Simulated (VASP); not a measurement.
MnRh: density-of-states run (part 1 of 2)

MnRh (2 atoms in the cell), computed with Kohn-Sham DFT of a periodic cell, r2SCAN, DFT+U, VASP PAW PBE potentials, recommended, spin-polarised (VASP 6.6.1).

The structure derives from an entry of the Crystallography Open Database. It belongs to a series of runs on one base structure; here: atoms moved at random by about 0.05 A.

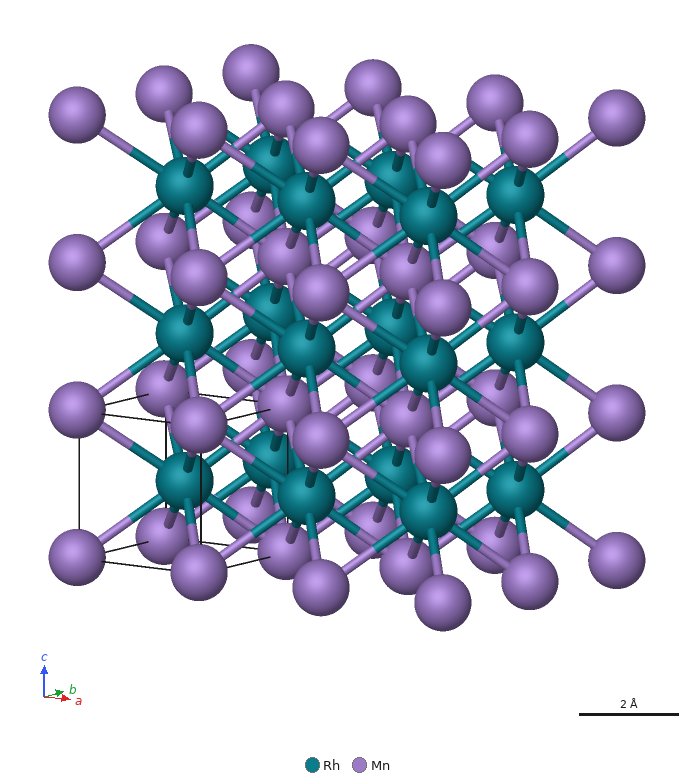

Fig. 1: The structure (ball-and-stick view of the cell of the calculation, repeated 3 × 2 × 3, seen at an oblique angle). Near neighbours in the crystal (not all of them lie inside the picture): Rh has 8 Mn at 2.59 to 2.68 Å; Mn has 8 Rh at 2.59 to 2.68 Å.

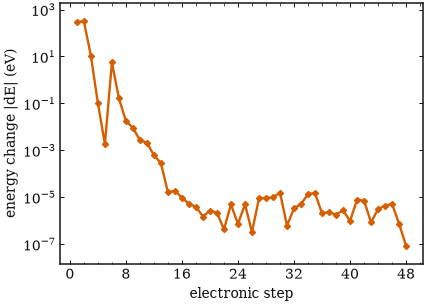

Fig. 2: Convergence of the self-consistent field: energy change |dE| against the electronic step. It takes 48 electronic steps. The density is held fixed in the first few steps, and dE rises again when its update begins.

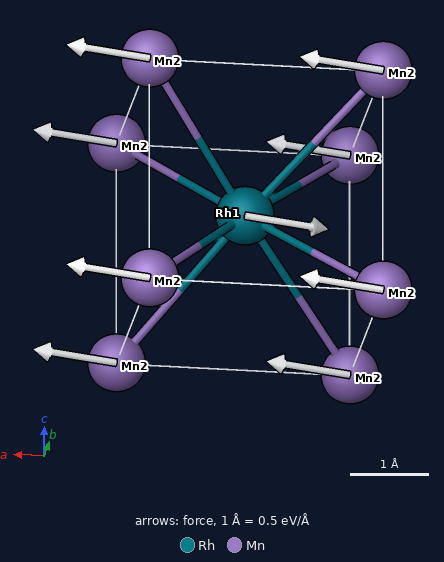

Fig. 3: Forces on the atoms as white arrows (ball-and-stick view of the cell of the calculation, seen at an oblique angle; atoms are numbered from 1 in the order of the input). The largest act on Rh1 (0.59 eV/Å); Mn2 (0.59 eV/Å). The geometry is not a stationary point of this energy.

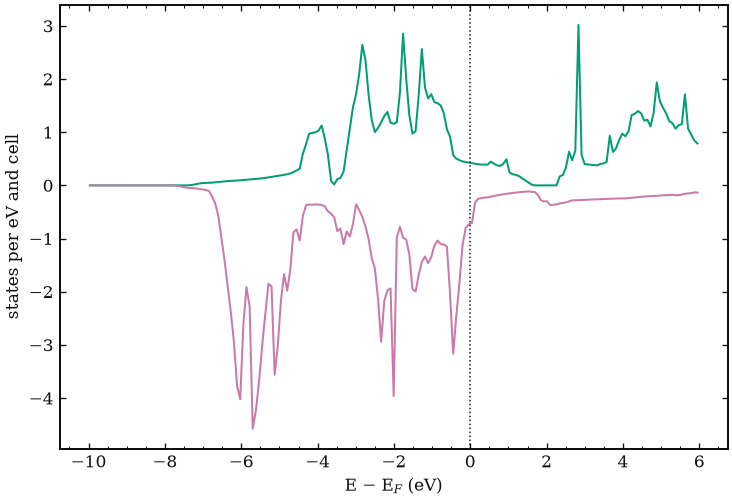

Fig. 4: Density of states from the levels on the mesh of the run, whose fine structure reflects that mesh, with energies from the Fermi level of the run (spin down drawn downwards). At the top of the window the curve may fall because the computed bands end.

The input that produced these results follows, with the program's output.

INCAR:
```
SYSTEM = MnRh
  PREC = Accurate
  ENCUT = 520
  EDIFF = 1E-7
  ISMEAR = -5
  SIGMA = 0.1
  LREAL = .FALSE.
  LASPH = .TRUE.
  NELM = 100
  ALGO = Normal
  ISIF = 2
  LWAVE = .FALSE.
  LCHARG = .FALSE.
  ISPIN = 2
  MAGMOM = 0.6 -4
  LORBIT = 11
  LMAXMIX = 4
  LDAU = .TRUE.
  LDAUTYPE = 2
  LDAUL = 2 2
  LDAUU = 2 6
  LDAUJ = 0 0
  LDAUPRINT = 1
  METAGGA = R2SCAN
  LMIXTAU = .TRUE.
  NBANDS = 25
  NEDOS = 1001
```

KPOINTS:
```
Automatic mesh
0
G
  9 9 9
  0 0 0
```

POSCAR:
```
MnRh
1.0
    3.0440000000      0.0000000000      0.0000000000
    0.0000000000      3.0440000000      0.0000000000
    0.0000000000      0.0000000000      3.0440000000
Rh Mn
1 1
Direct
    0.5172450000      0.4890640000      0.5112090000
   -0.0043810000     -0.0156150000      0.0104210000
```

Launched with:
```bash
cat potpaw_PBE.64/Rh_pv/POTCAR potpaw_PBE.64/Mn_pv/POTCAR > POTCAR
mpirun -np 1 vasp_std > vasp.out
```

OSZICAR:
```
N       E                     dE             d eps       ncg     rms          rms(c)
DAV:   1     0.287566644104E+03    0.28757E+03   -0.15995E+04 36612   0.141E+03
DAV:   2    -0.303193179033E+02   -0.31789E+03   -0.30351E+03 37666   0.424E+02
DAV:   3    -0.409959663076E+02   -0.10677E+02   -0.10565E+02 40300   0.889E+01
DAV:   4    -0.410979348224E+02   -0.10197E+00   -0.10191E+00 42554   0.850E+00
DAV:   5    -0.410997693092E+02   -0.18345E-02   -0.18331E-02 42836   0.118E+00    0.155E+01
DAV:   6    -0.355438684435E+02    0.55559E+01   -0.11598E+01 38179   0.552E+01    0.199E+01
DAV:   7    -0.357077133544E+02   -0.16384E+00   -0.21286E+00 38666   0.160E+01    0.810E+00
DAV:   8    -0.357255405232E+02   -0.17827E-01   -0.24875E-01 43829   0.483E+00    0.482E+00
DAV:   9    -0.357345662571E+02   -0.90257E-02   -0.13416E-01 41750   0.602E+00    0.100E+00
DAV:  10    -0.357373061815E+02   -0.27399E-02   -0.17229E-02 39642   0.134E+00    0.502E-01
DAV:  11    -0.357393967858E+02   -0.20906E-02   -0.56527E-03 40313   0.919E-01    0.185E-01
DAV:  12    -0.357400165099E+02   -0.61972E-03   -0.10250E-03 42412   0.311E-01    0.884E-02
DAV:  13    -0.357403025274E+02   -0.28602E-03   -0.20996E-04 41110   0.132E-01    0.815E-02
DAV:  14    -0.357403186190E+02   -0.16092E-04   -0.10136E-04 39074   0.135E-01    0.284E-02
DAV:  15    -0.357402994164E+02    0.19203E-04   -0.21936E-05 40807   0.747E-02    0.622E-03
DAV:  16    -0.357403090228E+02   -0.96064E-05   -0.35227E-06 40498   0.173E-02    0.347E-03
DAV:  17    -0.357403142755E+02   -0.52527E-05   -0.10526E-06 41047   0.101E-02    0.216E-03
DAV:  18    -0.357403182018E+02   -0.39264E-05   -0.84870E-07 29052   0.331E-03    0.154E-03
DAV:  19    -0.357403197130E+02   -0.15112E-05   -0.61395E-07 24122   0.271E-03    0.120E-03
DAV:  20    -0.357403224116E+02   -0.26986E-05   -0.22855E-06 36320   0.490E-03    0.128E-03
DAV:  21    -0.357403246207E+02   -0.22091E-05   -0.29314E-06 39713   0.495E-03    0.108E-03
DAV:  22    -0.357403250481E+02   -0.42738E-06   -0.25580E-06 36454   0.441E-03    0.921E-04
DAV:  23    -0.357403201344E+02    0.49137E-05   -0.63709E-06 39934   0.707E-03    0.108E-03
DAV:  24    -0.357403208695E+02   -0.73517E-06   -0.11661E-07 21961   0.201E-03    0.104E-03
DAV:  25    -0.357403258979E+02   -0.50283E-05   -0.32178E-06 35723   0.523E-03    0.107E-03
DAV:  26    -0.357403262269E+02   -0.32903E-06   -0.87158E-08 19187   0.146E-03    0.118E-03
DAV:  27    -0.357403172346E+02    0.89923E-05   -0.18222E-05 38511   0.123E-02    0.106E-03
DAV:  28    -0.357403266289E+02   -0.93943E-05   -0.14304E-05 38365   0.117E-02    0.116E-03
DAV:  29    -0.357403168549E+02    0.97740E-05   -0.15975E-05 38290   0.119E-02    0.943E-04
DAV:  30    -0.357403009144E+02    0.15941E-04   -0.74954E-05 39887   0.255E-02    0.194E-03
DAV:  31    -0.357403015342E+02   -0.61984E-06   -0.65417E-07 38264   0.605E-03    0.204E-03
DAV:  32    -0.357402981907E+02    0.33435E-05   -0.20795E-06 34900   0.460E-03    0.248E-03
DAV:  33    -0.357403033044E+02   -0.51137E-05   -0.48801E-06 38157   0.685E-03    0.202E-03
DAV:  34    -0.357402895788E+02    0.13726E-04   -0.36242E-05 38731   0.182E-02    0.358E-03
DAV:  35    -0.357403045916E+02   -0.15013E-04   -0.27207E-05 38546   0.172E-02    0.268E-03
DAV:  36    -0.357403066296E+02   -0.20380E-05   -0.33340E-07 34468   0.355E-03    0.258E-03
DAV:  37    -0.357403042832E+02    0.23464E-05   -0.21830E-06 31988   0.432E-03    0.262E-03
DAV:  38    -0.357403024815E+02    0.18017E-05   -0.14718E-06 34669   0.365E-03    0.280E-03
DAV:  39    -0.357403052956E+02   -0.28142E-05   -0.35485E-06 35312   0.575E-03    0.269E-03
DAV:  40    -0.357403062629E+02   -0.96729E-06   -0.11240E-05 39740   0.989E-03    0.242E-03
DAV:  41    -0.357403140891E+02   -0.78262E-05   -0.12977E-04 39238   0.333E-02    0.308E-03
DAV:  42    -0.357403069579E+02    0.71312E-05   -0.96164E-05 38511   0.315E-02    0.142E-03
DAV:  43    -0.357403061045E+02    0.85338E-06   -0.14681E-06 39270   0.624E-03    0.155E-03
DAV:  44    -0.357403029941E+02    0.31104E-05   -0.28845E-06 35806   0.497E-03    0.149E-03
DAV:  45    -0.357402986060E+02    0.43881E-05   -0.15265E-05 39854   0.114E-02    0.153E-03
DAV:  46    -0.357402933925E+02    0.52135E-05   -0.12953E-05 40599   0.104E-02    0.189E-03
DAV:  47    -0.357402941435E+02   -0.75105E-06   -0.17840E-07 28764   0.261E-03    0.185E-03
DAV:  48    -0.357402942285E+02   -0.84958E-07   -0.24176E-09 18886   0.344E-04
   1 F= -.35740294E+02 E0= -.35740294E+02  d E =0.000000E+00  mag=    -4.9832
```

Parts of OUTCAR:
```
SYSTEM = MnRh
   PREC = Accurate
   ENCUT = 520
   EDIFF = 1E-7
   ISMEAR = -5
   LREAL = .FALSE.
   LASPH = .TRUE.
   NELM = 100
   ISIF = 2
   ISPIN = 2
   LORBIT = 11
   METAGGA = R2SCAN

 ion  position               nearest neighbor table
   1  0.517  0.489  0.511-   2 2.59   2 2.59   2 2.61   2 2.61   2 2.67   2 2.67   2 2.68   2 2.68

   2  0.996  0.984  0.010-   1 2.59   1 2.59   1 2.61   1 2.61   1 2.67   1 2.67   1 2.68   1 2.68

  LATTYP: Found a simple cubic cell.
 ALAT       =     3.0440000000

  Lattice vectors:

 A1 = (   3.0440000000,   0.0000000000,   0.0000000000)
 A2 = (   0.0000000000,   3.0440000000,   0.0000000000)
 A3 = (   0.0000000000,   0.0000000000,   3.0440000000)

Analysis of symmetry for initial positions (statically):
=====================================================================
 Subroutine PRICEL returns:
 Original cell was already a primitive cell.

 Routine SETGRP: Setting up the symmetry group for a
 simple cubic supercell.

 Subroutine GETGRP returns: Found  1 space group operations
 (whereof  1 operations were pure point group operations)
 out of a pool of 48 trial point group operations.

The static configuration has the point symmetry C_1 .

Analysis of symmetry for dynamics (positions and initial velocities):
=====================================================================
 Subroutine PRICEL returns:
 Original cell was already a primitive cell.

 Routine SETGRP: Setting up the symmetry group for a
 simple cubic supercell.

 Subroutine GETGRP returns: Found  1 space group operations
 (whereof  1 operations were pure point group operations)
 out of a pool of 48 trial point group operations.

The dynamic configuration has the point symmetry C_1 .

Analysis of structural, dynamic, and magnetic symmetry:
=====================================================================
 Subroutine PRICEL returns:
 Original cell was already a primitive cell.

 Routine SETGRP: Setting up the symmetry group for a
 simple cubic supercell.

 Subroutine GETGRP returns: Found  1 space group operations
 (whereof  1 operations were pure point group operations)
 out of a pool of 48 trial point group operations.

The overall configuration has the point symmetry C_1 .

 Subroutine INISYM returns: Found  1 space group operations
 (whereof  1 operations are pure point group operations),
 and found     1 'primitive' translations

----------------------------------------------------------------------------------------

                                     Primitive cell

  volume of cell :      28.2055

  direct lattice vectors                    reciprocal lattice vectors
     3.044000000  0.000000000  0.000000000     0.328515112  0.000000000  0.000000000
     0.000000000  3.044000000  0.000000000     0.000000000  0.328515112  0.000000000
     0.000000000  0.000000000  3.044000000     0.000000000  0.000000000  0.328515112

  length of vectors
     3.044000000  3.044000000  3.044000000     0.328515112  0.328515112  0.328515112

  position of ions in fractional coordinates (direct lattice)
     0.517245000  0.489064000  0.511209000
     0.995619000  0.984385000  0.010421000

  ion indices of the primitive-cell ions
   primitive index   ion index
                 1           1
                 2           2

----------------------------------------------------------------------------------------

 KPOINTS: Automatic mesh

Automatic generation of k-mesh.
 Grid dimensions read from file:
 generate k-points for:    9    9    9

 Generating k-lattice:

  Cartesian coordinates                     Fractional coordinates (reciprocal lattice)
     0.036501679  0.000000000  0.000000000     0.111111111  0.000000000  0.000000000
     0.000000000  0.036501679  0.000000000     0.000000000  0.111111111  0.000000000
     0.000000000  0.000000000  0.036501679     0.000000000  0.000000000  0.111111111

  Length of vectors
     0.036501679  0.036501679  0.036501679

  Shift w.r.t. Gamma in fractional coordinates (k-lattice)
     0.000000000  0.000000000  0.000000000

 TETIRR: Found   2184 inequivalent tetrahedra from     4374

 Subroutine IBZKPT returns following result:
 ===========================================

 Found    365 irreducible k-points:

 Following reciprocal coordinates:
            Coordinates               Weight
  0.000000  0.000000  0.000000      1.000000
  0.111111  0.000000  0.000000      2.000000
  0.000000  0.111111  0.000000      2.000000
  0.000000  0.000000  0.111111      2.000000
  0.222222  0.000000  0.000000      2.000000
  0.000000  0.222222  0.000000      2.000000
  0.000000  0.000000  0.222222      2.000000
  0.333333  0.000000  0.000000      2.000000
  0.000000  0.333333  0.000000      2.000000
  0.000000  0.000000  0.333333      2.000000
  0.444444  0.000000  0.000000      2.000000
  0.000000  0.444444  0.000000      2.000000
  0.000000  0.000000  0.444444      2.000000
  0.111111  0.111111  0.000000      2.000000
  0.000000  0.111111  0.111111      2.000000
  0.111111  0.000000  0.111111      2.000000
 -0.111111  0.111111  0.000000      2.000000
 -0.111111  0.000000  0.111111      2.000000
  0.000000 -0.111111  0.111111      2.000000
  0.222222  0.111111  0.000000      2.000000
  0.000000  0.222222  0.111111      2.000000
  0.111111  0.000000  0.222222      2.000000
 -0.111111  0.222222  0.000000      2.000000
 -0.222222  0.000000  0.111111      2.000000
 [... further k-points ...]
   k-points           NKPTS =    365   k-points in BZ     NKDIM =    365   number of bands    NBANDS=     25
   number of dos      NEDOS =   1001   number of ions     NIONS =      2
   total plane-waves  NPLWV =  13824
   dimension x,y,z NGX =    24 NGY =   24 NGZ =   24
   dimension x,y,z NGXF=    48 NGYF=   48 NGZF=   48
   ions per type =               1   1
   NGX,Y,Z   is equivalent  to a cutoff of  13.11, 13.11, 13.11 a.u.
   NGXF,Y,Z  is equivalent  to a cutoff of  26.21, 26.21, 26.21 a.u.
 SYSTEM =  MnRh
   PREC   = accura    normal or accurate (medium, high low for compatibility)
   ISTART =      0    job   : 0-new  1-cont  2-samecut
   ICHARG =      2    charge: 1-file 2-atom 10-const
   ISPIN  =      2    spin polarized calculation?
   LNONCOLLINEAR =      F non collinear calculations
   LSORBIT =      F    spin-orbit coupling
   LASPH  =      T    aspherical Exc in radial PAW
   ENCUT  =  520.0 eV  38.22 Ry    6.18 a.u.   5.66  5.66  5.66*2*pi/ulx,y,z
   NELM   =    100;   NELMIN=  2; NELMDL= -5     # of ELM steps
   EDIFF  = 0.1E-06   stopping-criterion for ELM
   LREAL  =      F    real-space projection
   EDIFFG = 0.1E-05   stopping-criterion for IOM
   NSW    =      0    number of steps for IOM
   IBRION =     -1    ionic relax: 0-MD 1-quasi-New 2-CG
   NFREE  =      0    steps in history (QN), initial steepest desc. (CG)
   ISIF   =      2    stress and relaxation
   ISYM   =      2    0-nonsym 1-usesym 2-fastsym
   POTIM  = 0.5000    time-step for ionic-motion
   TEBEG  =    0.0;   TEEND  =   0.0 temperature during run
   PSTRESS=    0.0 pullay stress
   NELECT =      28.0000    total number of electrons
   NUPDOWN=      -1.0000    fix difference up-down
   EMIN   =  10.00;   EMAX   =-10.00  energy-range for DOS
   EFERMI =   0.00;   METHOD = LEGACY
   ISMEAR =    -5;   SIGMA  =   0.10  broadening in eV -4-tet -1-fermi 0-gaus
   EFERMI_NEDOS =   21; number of points for ismear=-14 and -15
   IALGO  =     38    algorithm
   IMIX   =      4    mixing-type and parameters
     AMIX     =   0.40;   BMIX     =  1.00
     AMIX_MAG =   1.60;   BMIX_MAG =  1.00
  volume/ion in A,a.u.               =      14.10        95.17
  Fermi-wavevector in a.u.,A,eV,Ry     =   1.633113  3.086136 36.287521  2.667058
  Thomas-Fermi vector in A             =   2.724972
   LORBIT       =     11    0 simple, 1 ext, 2 COOP (PROOUT), +10 PAW based schemes
 LDA+U is selected, type is set to LDAUTYPE =  2
   angular momentum for each species LDAUL =     2    2
   U (eV)           for each species LDAUU =   2.0  6.0
   J (eV)           for each species LDAUJ =   0.0  0.0
   METAGGA = R2SCAN    functional components
   LHFCALC =     F    Hartree Fock is set to
   AEXX    =    0.0000 exact exchange contribution
   IVDW    =     0    specifies the selected vdW correction
   LEPSILON=     F    determine dielectric tensor
   LRPA    =     F    only Hartree local field effects (RPA)
 spin polarized calculation
 Fermi weights with tetrahedron method with Bloechl corrections
  energy-cutoff  :      520.00
  volume of cell :       28.21
 maximum number of plane-waves:       776
   NGX = 11   NGY = 11   NGZ = 11

atom =   1  type =  1  l = 2

 onsite density matrix

spin component  1

  0.8099 -0.0000  0.0004 -0.0000  0.0001
 -0.0000  0.8100  0.0000  0.0002 -0.0002
  0.0004  0.0000  0.5525  0.0000 -0.0034
 -0.0000  0.0002  0.0000  0.8098  0.0001
  0.0001 -0.0002 -0.0034  0.0001  0.5497

spin component  2

  0.8104 -0.0002  0.0003 -0.0001  0.0000
 -0.0002  0.8102  0.0001  0.0002 -0.0003
  0.0003  0.0001  0.7821  0.0002  0.0066
 -0.0001  0.0002  0.0002  0.8106  0.0003
  0.0000 -0.0003  0.0066  0.0003  0.7846

 occupancies and eigenvectors
```

Cost: the VASP run behind this (2 atoms in its input) took 33 min (wall time) on one MPI rank of Intel Xeon Platinum 8488C (Sapphire Rapids). The host was shared, so the time is rough.
